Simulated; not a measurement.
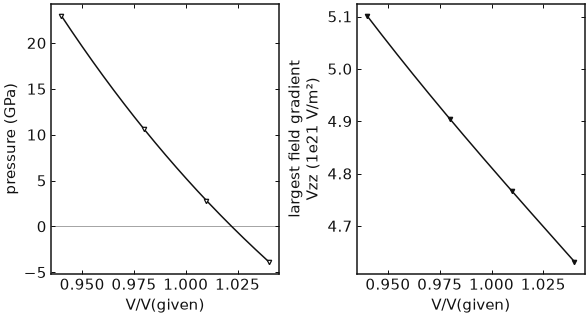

Plotted: pressure and largest field gradient Vzz against V/V(given) for ZrO₂, space group P4_2/nmc (No. 137).

Cell as given: a = 3.596 Å, b = 3.596 Å, c = 5.177 Å, α = 90.00°, β = 90.00°, γ = 90.00°; 6 atoms.

How it was computed, with an electronic-structure code: periodic Kohn-Sham DFT of a crystal at fixed atoms, scaled to the stated factor times the given cell; pressure positive in compression. Level: PBE.

- method: frozen-core PAW
- relativity: scalar
- k mesh: 6×6×4
- occupations: Fermi–Dirac
- smearing width: 0.01 eV
- wave cutoff: 420 eV
- PAW set: soft_2

V(given) is 11.16 Å³/atom.

Question: How does the pressure vary with V/V(given)?

Answer: It falls from 22.9 GPa at V/V(given) 0.94 to −3.8 GPa at 1.04, and changes sign near 1.02.

Question: How does the largest field gradient Vzz vary with V/V(given)?

Answer: It falls from 5.101 1e21 V/m² at V/V(given) 0.94 to 4.632 1e21 V/m² at 1.04.

Limits of the calculation: the atomic fractions, and in a volume scan the shape, are frozen while scaling, which makes layered, chain and framework solids too stiff.

Run times: 4 timed runs behind this (inputs of 6 atoms) took 2.6 to 3.7 s of wall time each, on 2 threads of Arm Neoverse V1. Launch command: `dft run input.yaml --threads 2 --pin off --max-ram 6144MiB --backend cpu --events-out ev --progress --plain --runs-dir out`. The hosts were shared with other jobs. The program was a development build.
